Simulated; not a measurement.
## Two runs on ZrO2

System: ZrO2 (I4₁/amd, 6 atoms in the cell).
Method of run 1: DFT PBE, scalar-relativistic, plane waves, PAW, no spin polarisation.

The structure derives from a Materials Project entry. Text and figures count atoms from 1; the logs count them from 0 in places.

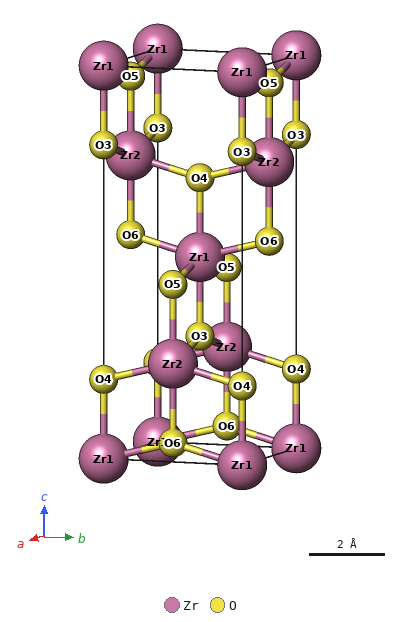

**Figure 1.** The input geometry (ball-and-stick view of the cell 2 times as large as that of the calculation, set on its symmetry axes, seen slightly off an axis; atoms are numbered from 1 in the order of the input). Near neighbours in the crystal (not all of them lie inside the picture): Zr has 6 O at 2.07 to 2.16 Å; O has 3 Zr at 2.07 to 2.16 Å.

Input file, run 1:
```yaml
crystal:
  lattice:
    - [0.0, -4.0152043728, 0.0]
    - [4.0152043728, 0.0, 0.0]
    - [-2.0076021864, 2.0076021864, 5.3458867283]
  atoms:
    - { symbol: Zr, position: [0.0, 0.0, 0.0] }
    - { symbol: Zr, position: [0.75, 0.25, 0.5] }
    - { symbol: O, position: [0.79839247, 0.79839247, 0.59678494] }
    - { symbol: O, position: [0.20160753, 0.20160753, 0.40321506] }
    - { symbol: O, position: [0.95160753, 0.45160753, 0.90321506] }
    - { symbol: O, position: [0.54839247, 0.04839247, 0.09678494] }
basis:
  ecutwfc: 500
  fft_grid_basis: typed
kpoints:
  mp_grid: { grid: [8, 8, 8] }
hamiltonian:
  xc: pbe
scf:
  occupations: { method: gaussian, width: 0.05 }
output:
  forces: true
  stress: true
  eigenvalues: true
  bader: true
  write_density: true
  volumetric_format: npy
  elf: true
```

Command:
```bash
dft run input.yaml --threads 2 --pin off --max-ram 4096MiB --backend cpu --events-out ev --progress --plain --runs-dir out
```

Hardware: 2 threads of Arm Neoverse V1, 24 GiB of memory available, shared host.

Output, shortened to warnings, some set-up lines, iterations and results (run 1):
```
Basis set: ecut = 500 eV, 2163 PW (Γ), exchange–correlation on 60×60×90 points (8 copies of the dense FFT grid, shifted against one another)
Symmetry: 16 space group operations
k-points: 59 of 512
Initial density: superposition of atomic densities (neutral atoms: chi_scale 0, normalization atom), corrected by the library's trained network
[...]
SCF iter   1: F=—  HF=-10648.031632 eV  |F-HF|=—  |Δ(HF+E_count)|=         —  Δρ=2.67e-3  dr2=2.10e-3  ethr=1.77e-3  ⟨swp⟩=5.4  Hψ=7490  notcnv=0
SCF iter   2: F=—  HF=-10648.033143 eV  |F-HF|=—  |Δ(HF+E_count)|=   1.51e-3  Δρ=1.42e-3  dr2=5.80e-4  ethr=4.37e-6  ⟨swp⟩=2.0  Hψ=3676  notcnv=0  defer=2
SCF iter   3: F=—  HF=-10648.033966 eV  |F-HF|=—  |Δ(HF+E_count)|=   8.23e-4  Δρ=6.22e-4  dr2=1.32e-4  ethr=1.21e-6  ⟨swp⟩=2.0  Hψ=2373  notcnv=0  defer=2
SCF iter   4: F=—  HF=-10648.034302 eV  |F-HF|=—  |Δ(HF+E_count)|=   3.36e-4  Δρ=8.13e-5  dr2=5.96e-6  ethr=2.75e-7  ⟨swp⟩=2.0  Hψ=2975  notcnv=0  defer=2
SCF iter   5: F=—  HF=-10648.034309 eV  |F-HF|=—  |Δ(HF+E_count)|=   7.06e-6  Δρ=2.03e-5  dr2=3.37e-7  ethr=1.24e-8  ⟨swp⟩=2.0  Hψ=2463  notcnv=0  defer=2
SCF iter   6: F=-10648.034310 eV  HF=-10648.034310 eV  |F-HF|=3.55e-8  |Δ(HF+E_count)|=   4.72e-7  Δρ=6.05e-6  dr2=2.63e-8  ethr=2.08e-10  ⟨swp⟩=7.7  Hψ=7677  notcnv=0
SCF 1 converged in 6 iterations: F = -10648.034310 eV  dr2 = 2.63e-8
SCF converged after 6 iterations
Free energy (F): -10648.034310 eV
Harris-Foulkes:  -10648.034310 eV  (|F-HF|=3.55e-8)
Internal energy: -10648.034310 eV  (E = F + TS)
E sigma→0 (E₀):  -10648.034310 eV
Fermi energy:    8.848562 eV
--- Per-component energies (eV) ---
  E_band       = -328.288669
  E_kinetic    = 1372.369438
  E_local      = -3300.787512  (includes V_loc(G=0)·N_el)
  E_nonlocal   = 343.297386
  E_hartree    = 1160.041294
  E_xc         = -622.146328
  E_vxc        = -763.006190  (∫ρ·V_xc dr)
  E_paw        = -6538.020331  (= ΣΔE_a)
  E_vpaw       = -300.254015  (= ΣTr[D̂ρ^β])
  E_aug_tail   = 0.004245  (compensation charges beyond the density's cutoff)
  E_ewald      = -3062.792502
  E_smearing   = -0.000000  (= −TS)
  E_closure    = -0.000000  (closes the sum)
  Σ components = -10648.034310   (vs F -10648.034310, Δ=0.00e0)
--- Forces (eV/Å), atoms counted from 1 ---
  atom   1  Zr     0.00000000     0.00000000     0.00000000
  atom   2  Zr     0.00000000    -0.00000000     0.00000000
  atom   3  O      0.00000000    -0.00000000    -0.01733080
  atom   4  O      0.00000000     0.00000000     0.01733080
  atom   5  O      0.00000000    -0.00000000     0.01733080
  atom   6  O      0.00000000     0.00000000    -0.01733080
  max |Σ_I F_I| component: 4.16e-17 eV/Å
--- Stress (GPa, compression-positive) ---
        2.536541       0.000000       0.000000
        0.000000       2.536541       0.000000
        0.000000       0.000000       2.598453
  P = ⅓ Tr σ = 2.5572 GPa (25.572 kbar)
--- Bader charges: 6 sites ---
  site symbol  charge [e]  shift [e]
     0     Zr      2.5967     0.0008
     1     Zr      2.5967     0.0008
     2      O     -1.2983     0.0004
     3      O     -1.2983     0.0004
     4      O     -1.2983     0.0004
     5      O     -1.2983     0.0004
  estimated error of the sums over rays = 2.6e-4 e
```

For run 2 the input was changed thus:
```diff
-  xc: pbe
+  xc: r2scan
-  elf: true
```

Predict how the results change.

The total energies belong to different methods, so their difference says nothing on which is more stable or more accurate. The gap on the mesh goes from 3.94 to 4.49 eV. The pressure goes from 2.56 to −0.15 GPa. The functional changes from PBE to r2SCAN. The SCF takes 8 iterations against 6.

Output, shortened to warnings, some set-up lines, iterations and results (run 2):
```
Basis set: ecut = 500 eV, 2163 PW (Γ), exchange–correlation on 120×120×180 points (64 copies of the dense FFT grid, shifted against one another)
Symmetry: 16 space group operations
k-points: 59 of 512
Initial density: superposition of atomic densities (neutral atoms: chi_scale 0, normalization atom), corrected by the library's trained network
[...]
SCF iter   1: F=—  HF=-10676.086151 eV  |F-HF|=—  |Δ(HF+E_count)|=         —  Δρ=1.29e-2  dr2=1.80e-1  dr2_τ=3.62e-1  ethr=1.77e-3  ⟨swp⟩=5.6  Hψ=7120  notcnv=0
SCF iter   2: F=—  HF=-10676.168599 eV  |F-HF|=—  |Δ(HF+E_count)|=   8.24e-2  Δρ=6.28e-3  dr2=1.47e-2  dr2_τ=7.70e-3  ethr=3.74e-4  ⟨swp⟩=2.0  Hψ=3423  notcnv=0  defer=100
SCF iter   3: F=—  HF=-10676.167495 eV  |F-HF|=—  |Δ(HF+E_count)|=   1.10e-3  Δρ=2.66e-3  dr2=3.74e-3  dr2_τ=4.30e-4  ethr=3.06e-5  ⟨swp⟩=2.3  Hψ=3083  notcnv=0  defer=41
SCF iter   4: F=—  HF=-10676.167303 eV  |F-HF|=—  |Δ(HF+E_count)|=   1.91e-4  Δρ=3.98e-4  dr2=9.45e-5  dr2_τ=1.39e-5  ethr=7.79e-6  ⟨swp⟩=2.0  Hψ=2727  notcnv=0  defer=41
SCF iter   5: F=—  HF=-10676.167334 eV  |F-HF|=—  |Δ(HF+E_count)|=   3.06e-5  Δρ=1.07e-4  dr2=1.12e-5  dr2_τ=7.21e-7  ethr=1.97e-7  ⟨swp⟩=2.0  Hψ=3085  notcnv=0  defer=41
SCF iter   6: F=—  HF=-10676.167334 eV  |F-HF|=—  |Δ(HF+E_count)|=   3.93e-7  Δρ=3.93e-5  dr2=1.44e-6  dr2_τ=1.04e-7  ethr=2.33e-8  ⟨swp⟩=2.0  Hψ=2609  notcnv=0  defer=41
SCF iter   7: F=—  HF=-10676.167334 eV  |F-HF|=—  |Δ(HF+E_count)|=   1.15e-7  Δρ=1.07e-5  dr2=1.10e-7  dr2_τ=2.36e-9  ethr=3.00e-9  ⟨swp⟩=2.1  Hψ=2248  notcnv=0  defer=41
SCF iter   8: F=-10676.167334 eV  HF=-10676.167334 eV  |F-HF|=1.73e-10  |Δ(HF+E_count)|=   7.55e-9  Δρ=8.75e-7  dr2=4.70e-10  dr2_τ=6.78e-11  ethr=2.08e-10  ⟨swp⟩=7.3  …
SCF 1 converged in 8 iterations: F = -10676.167334 eV  dr2 = 4.70e-10
SCF converged after 8 iterations
Free energy (F): -10676.167334 eV
Harris-Foulkes:  -10676.167334 eV  (|F-HF|=1.73e-10)
Internal energy: -10676.167334 eV  (E = F + TS)
E sigma→0 (E₀):  -10676.167334 eV
Fermi energy:    8.750330 eV
--- Per-component energies (eV) ---
  E_band       = -369.359234
  E_kinetic    = 1375.341557
  E_local      = -3298.251307  (includes V_loc(G=0)·N_el)
  E_nonlocal   = 338.958148
  E_hartree    = 1159.165863
  E_xc         = -609.068493
  E_vxc        = -850.935399  (∫ρ·V_xc dr)
  E_paw        = -6579.067569  (= ΣΔE_a)
  E_vpaw       = -305.470171  (= ΣTr[D̂ρ^β])
  E_aug_tail   = 0.004216  (compensation charges beyond the density's cutoff)
  E_vtau       = 52.661500  (kinetic-family band-sum trace: ∫τ·v_τ [+ j·A + Jᵃ·Aᵃ] dr)
  E_ewald      = -3062.792502
  E_core_change = -0.457247  (= ΣΔE_core)
  E_smearing   = -0.000000  (= −TS)
  E_closure    = -0.000000  (closes the sum)
  Σ components = -10676.167334   (vs F -10676.167334, Δ=0.00e0)
--- Forces (eV/Å), atoms counted from 1 ---
  atom   1  Zr     0.00000000    -0.00000000     0.00000000
  atom   2  Zr     0.00000000    -0.00000000    -0.00000000
  atom   3  O      0.00000000    -0.00000000     0.03076137
  atom   4  O      0.00000000     0.00000000    -0.03076137
  atom   5  O      0.00000000     0.00000000    -0.03076137
  atom   6  O      0.00000000     0.00000000     0.03076137
  max |Σ_I F_I| component: 8.33e-17 eV/Å
--- Stress (GPa, compression-positive) ---
       -0.083986       0.000000       0.000000
        0.000000      -0.083986       0.000000
        0.000000       0.000000      -0.271818
  P = ⅓ Tr σ = -0.1466 GPa (-1.466 kbar)
--- Bader charges: 6 sites ---
  site symbol  charge [e]  shift [e]
     0     Zr      2.6913     0.0009
     1     Zr      2.6914     0.0009
     2      O     -1.3457     0.0004
     3      O     -1.3457     0.0004
     4      O     -1.3457     0.0004
     5      O     -1.3457     0.0004
  estimated error of the sums over rays = 3.6e-4 e
```

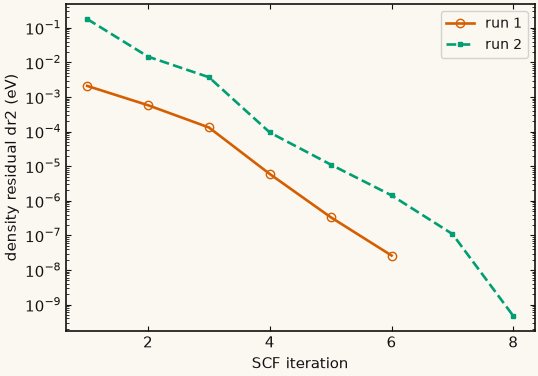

**Figure 2.** Convergence of the two runs: density residual dr2 against the SCF iteration. Run 1 takes 6 iterations in all, and run 2 takes 8.

The two runs side by side:

```tsv
quantity	run 1	run 2
outcome	converged	converged
free energy per atom (eV)	−1774.6724	−1779.3612
gap on the mesh (eV)	3.94	4.49
pressure (GPa)	2.56	−0.15
largest force (eV/Å)	0.017	0.031
SCF iterations	6	8
irreducible k-points	59	59
plane waves at Γ	2163	2163
wall time (shared host)	32 s	35 s
```
